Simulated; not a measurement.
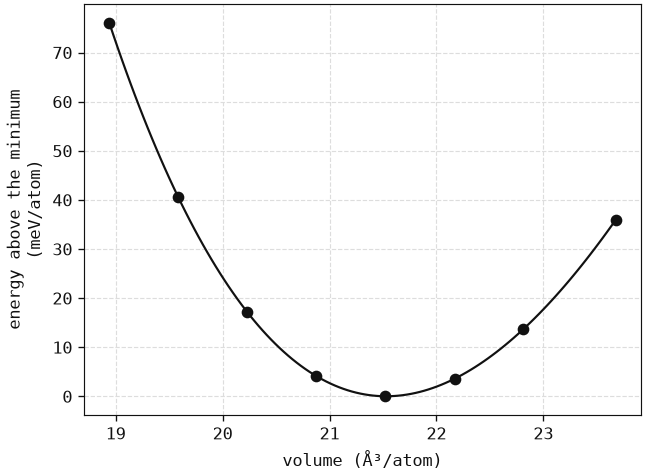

The figure shows the energy above the minimum against volume.

How it was computed, with an electronic-structure code: third-order Birch-Murnaghan fit to density functional energies at scaled volumes of the given relaxed cell, shape and atoms relaxed at each volume (as far as symmetry leaves them free); energies count from the fitted minimum; plane waves with PAW datasets, Γ-centred k mesh. Level: r2SCAN, no spin polarisation.

Question: For which of these solids was it computed?
A. CaAl₂Ge₂, P-3m1 (No. 164)
B. HgPd, P4/mmm (No. 123)
C. KClO₄, F-43m (No. 216)

Answer: A, CaAl₂Ge₂: energy above the minimum from 0.0 meV/atom to 76.0 meV/atom, V0 21.53 Å³/atom, B0 63.1 GPa. The others give: HgPd, energy above the minimum from 0.0 meV/atom to 135.9 meV/atom, V0 17.48 Å³/atom, B0 129 GPa; KClO₄, energy above the minimum from 0.0 meV/atom to 19.9 meV/atom, V0 17.29 Å³/atom, B0 18.1 GPa.

Timing: 24 of the runs behind this (inputs of 2 to 6 atoms) took 36 s to 3.5 min of wall time each (median 58 s), on one thread of Arm Neoverse V1. The hosts were shared with other jobs. The program was a development build.
